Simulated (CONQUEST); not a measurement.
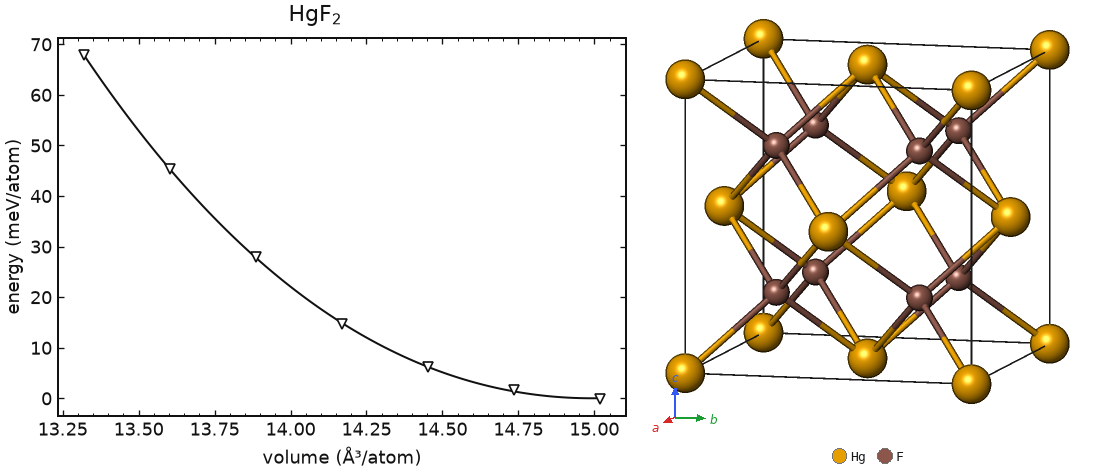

Plotted: energy against volume for HgF₂, space group Fm-3m (No. 225). The conventional cell is drawn beside the plot.

The given structure:
```cif
data_structure
_symmetry_space_group_name_H-M 'P 1'
_symmetry_Int_Tables_number 1
_cell_length_a 3.9174
_cell_length_b 3.9174
_cell_length_c 5.5400
_cell_angle_alpha 90.000
_cell_angle_beta 90.000
_cell_angle_gamma 90.000
_cell_volume 85.02
loop_
_atom_site_label
_atom_site_type_symbol
_atom_site_fract_x
_atom_site_fract_y
_atom_site_fract_z
_atom_site_occupancy
Hg1 Hg 0.00000 0.00000 0.00000 1
Hg2 Hg 0.50000 0.50000 0.50000 1
F1 F 0.00000 0.50000 0.25000 1
F2 F 0.50000 0.00000 0.75000 1
F3 F 0.00000 0.50000 0.75000 1
F4 F 0.50000 0.00000 0.25000 1
```

Method: DFT in numerical atomic orbitals with pseudopotentials, no spin polarisation; energies at scaled volumes of the given cell, shape and fractions fixed, counted from the fit's minimum, third-order Birch-Murnaghan fit (CONQUEST 1.3). Level: PBE.

```json
{"setting": "k mesh", "value": "7×7×5"}
{"setting": "occupations", "value": "Fermi–Dirac"}
{"setting": "smearing width", "value": "0.05 eV"}
{"setting": "potentials", "value": "PseudoDojo NC PBE"}
{"setting": "program settings", "value": "basis DZP, grid points 48,48,60"}
```

This calculation gives: equilibrium volume 14.99 Å³/atom and bulk modulus 96.5 GPa.

Now Hg is replaced by Ba on all its sites, which gives BaF₂ in the same structure. The second calculation uses k mesh 6×6×5. How do these quantities change?

The equilibrium volume rises from 14.99 to 20.30 Å³/atom (+35 %) and the bulk modulus falls from 96.5 to 61.2 GPa (−37 %).

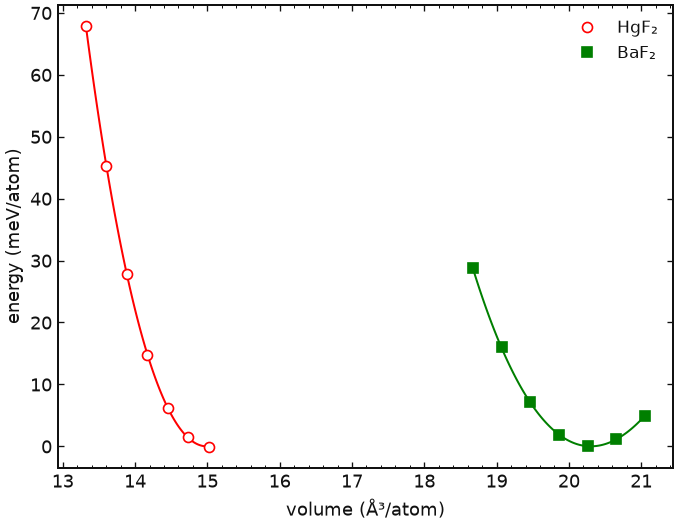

The two results together.

For HgF₂, limits of the calculation: the fit and the printed pressures may not fully agree, or the minimum may lie near the end of the range; spin-orbit coupling left out, heavy elements.

V0 and the bulk modulus come from third-order Birch–Murnaghan fits.

Of two timed runs behind this (PBE equation of state), the shorter needed 4.4 min of wall time and the longer 9.3 min, on one thread of AMD EPYC 9R45 (Zen 5). The hosts were shared with other jobs, which can slow a run.
